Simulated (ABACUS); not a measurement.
# Energy of Ge2Mo along an even scaling of the cell

System: Ge2Mo (I4/mmm, 3 atoms in the cell).
Method: Kohn-Sham DFT of a periodic cell, PBE, PseudoDojo NC SR 0.4.1 PBE standard, no spin polarisation (ABACUS 3.10.1).

The 7 runs differ only in the geometry, by an even scaling of the cell at fixed fractional positions. The structure derives from a Materials Project entry.

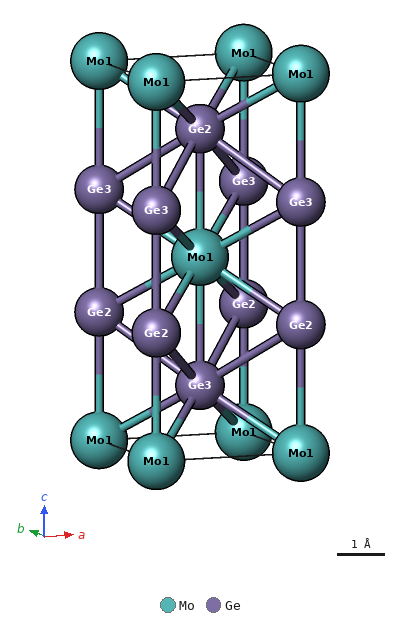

Figure 1. The structure of run 4 (ball-and-stick view of the cell 2 times as large as that of the calculation, set on its symmetry axes, seen slightly off an axis; atoms are numbered from 1 in the order of the input).

## The input of run 4
```
INPUT_PARAMETERS
suffix              Ge2Mo
calculation         scf
basis_type          pw
pseudo_dir          ./
symmetry            1
dft_functional      pbe
ecutwfc             81
pseudo_rcut         10
nspin               1
nbands              26
ks_solver           dav
smearing_method     fd
smearing_sigma      0.00367493
scf_thr             1e-08
scf_nmax            100
mixing_type         broyden
mixing_beta         0.7
cal_force           1
cal_stress          1
kpar                4
```

## File STRU of run 4
```
ATOMIC_SPECIES
Mo 95.9500 Mo.upf
Ge 72.6300 Ge.upf

LATTICE_CONSTANT
1.8897261246

LATTICE_VECTORS
-1.6600964644 1.6600964644 4.0931896642
1.6600964644 -1.6600964644 4.0931896642
1.6600964644 1.6600964644 -4.0931896642

ATOMIC_POSITIONS
Direct

Mo
0.0
1
0.0000000000 0.0000000000 0.0000000000 1 1 1

Ge
0.0
2
0.3383257100 0.3383257100 0.0000000000 1 1 1
0.6616742900 0.6616742900 0.0000000000 1 1 1
```

## File KPT of run 4
```
K_POINTS
0
Gamma
11 11 11 0 0 0
```

Command:
```bash
OMP_NUM_THREADS=1 mpirun -np 4 abacus > log
```

Run 2 differs from it as follows:
```diff
--1.6600964644 1.6600964644 4.0931896642
-1.6600964644 -1.6600964644 4.0931896642
-1.6600964644 1.6600964644 -4.0931896642
+-1.6376599780 1.6376599780 4.0378695089
+1.6376599780 -1.6376599780 4.0378695089
+1.6376599780 1.6376599780 -4.0378695089
```

## Results, with one run withheld

| run | volume per atom (Å³) | free energy per atom, from the lowest run given (meV) | pressure (GPa) |
| --- | --- | --- | --- |
| 1 | 14.138 | 63.35 | 17.30 |
| 2 | 14.439 | ? | ? |
| 3 | 14.740 | 16.20 | 8.10 |
| 4 | 15.041 | 4.65 | 4.22 |
| 5 | 15.341 | 0.00 | 0.75 |
| 6 | 15.642 | 1.51 | −2.33 |
| 7 | 15.943 | 8.53 | −5.10 |

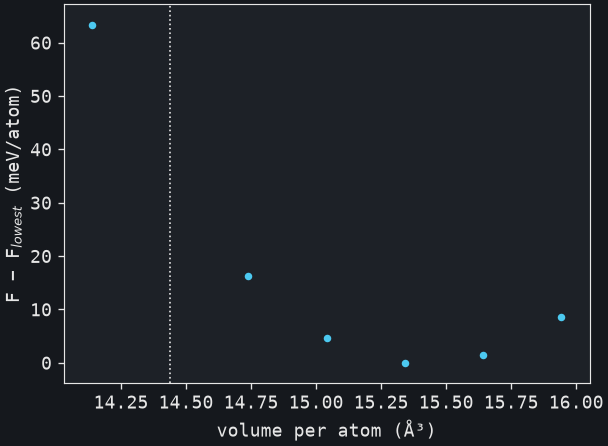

Figure 2. Free energy per atom of the runs given; the dotted line marks run 2.

Estimate the energy of run 2 from the others.

A cubic polynomial in V^(−2/3) (the Birch–Murnaghan form), fitted to the 6 runs given, misses them by under 0.01 meV per atom. With x = V^(−2/3) − 0.16353 Å⁻², it reads F = 2.7558 + 2833.6 x + 6.8838e+05 x² + 1.4415e+06 x³ (meV per atom). At run 2 it gives 35.46 meV per atom, and the run itself gives 35.46. The slope of the fit gives a pressure −dF/dV of 12.46 GPa there, and the run prints 12.44 GPa. The fit has its minimum at 15.414 Å³ per atom, where V d²F/dV² gives 164 GPa. Cell shape and fractional positions are held, so this is the stiffness under even scaling; the relaxed bulk modulus wasn't computed.

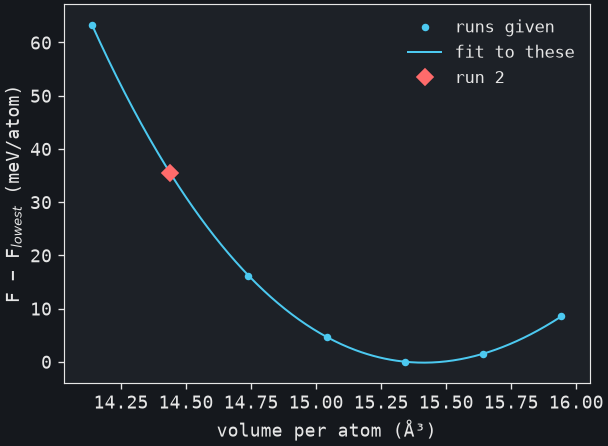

Figure 3. The fit and the withheld run.

## Some lines of the output (run 2)
```
[...]
                          Volume (Bohr^3) = 292.319
                             Volume (A^3) = 43.3171
 E_Fermi        1.4481265396         19.7027723639
 E_Fermi        1.3413137853         18.2495102864
 E_Fermi        1.4090258738         19.1707805127
 E_Fermi        1.3981398223         19.0226681843
 E_Fermi        1.3979457784         19.0200280813
 E_Fermi        1.3980741862         19.0217751597
 E_KS(sigma->0) -497.8645412064      -6773.7945925624
 E_Fermi        1.3980935881         19.0220391348
 final etot is -6773.7971295 eV
 EFERMI = 19.022039135 eV
 TOTAL-PRESSURE: 124.445965 KBAR
 !FINAL_ETOT_IS -6773.7971294631579440 eV
```

Run times: 7 timed runs behind this (PBE equation of state; inputs of 3 atoms) took 50 to 59 s of wall time each (median 54 s), on 4 MPI ranks of AMD EPYC 9R45 (Zen 5). The hosts were shared, so the times are rough.
